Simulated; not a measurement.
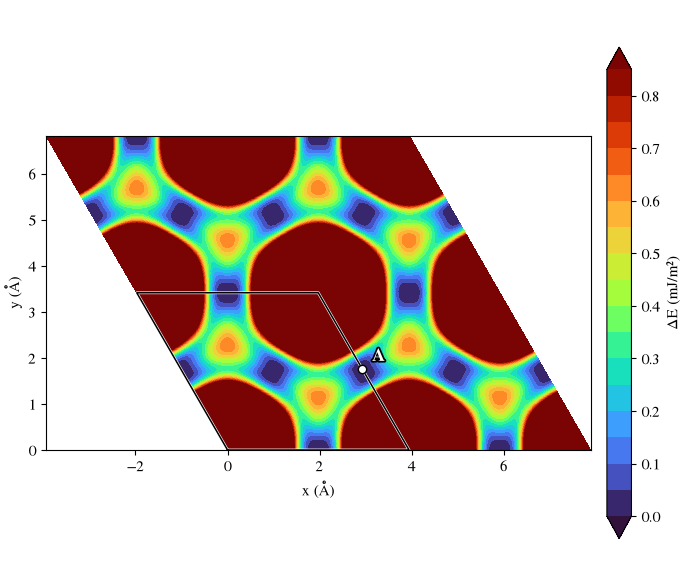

A bilayer of two TePt sheets, the upper one turned by 180 degrees about the normal (8 atoms in the cell). 
- The upper layer of a bilayer is slid over the lower one; relaxed at each slide: nothing; the origin of the map has Te5 above Te4; the distance between the facing planes is held at 3.73 Å.
- Places are given modulo a cell vector. The map is drawn in real space over the plane of the slide.
- The scan uses a 6 × 6 grid; 7 points were computed and 29 follow by symmetry.
- Energies are in mJ/m², from the lowest grid point.
- At a held distance the lowest stacking need not be the one that binds best once the distance relaxes.
- All numbers below come from an electronic-structure code, DFT PBE+D3(BJ), scalar-relativistic, plane waves, PAW. Settings: cutoff 420 eV, k-mesh 9×9×1, gaussian smearing 0.1 eV, no spin polarisation.

In the figure: filled contours, the outline of one cell of the 2 × 2 shown, one colour for all values above the top of the scale, the point A. Between grid points the surface is interpolated.

**What is the easiest way out of the well at A, and how high is the barrier?**

The easiest path leads from the well at (0/6, 3/6) of the cell vectors to a well of about the same depth at (3/6, 3/6) of the cell vectors. Its highest point lies about 0.33 mJ/m² above the bottom of the first well on the interpolated surface, at about (0.74, 0.48) of the cell vectors. This is the barrier on the constrained surface; relaxing the other coordinates would change it.

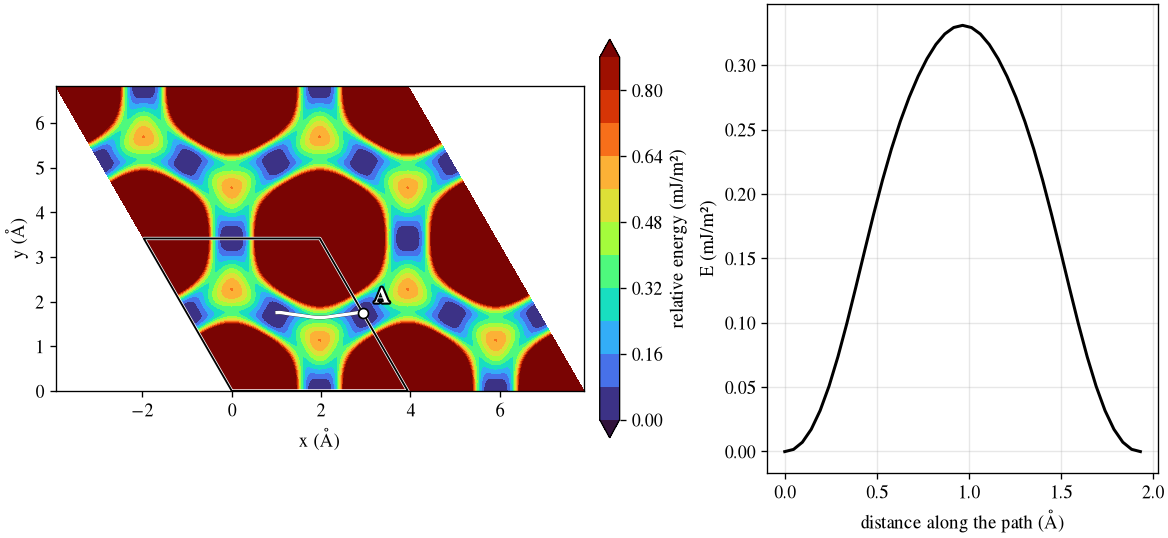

The picture shows filled contours, a line along the lowest path, the outline of one cell of the 2 × 2 shown, one colour for all values above the top of the scale, the energy along the path at the right. Between grid points the surface is interpolated.

PAW datasets: the set soft_1.

Time and hardware: the run behind this (8 atoms in its input) took 9.7 min (wall time) on one thread of Arm Neoverse V1. The command was `dft run input.yaml --threads 1 --pin off --max-ram 3072MiB --backend cpu --events-out ev --progress --plain --runs-dir out`. The host was shared, so the time is rough. The program was a development build.
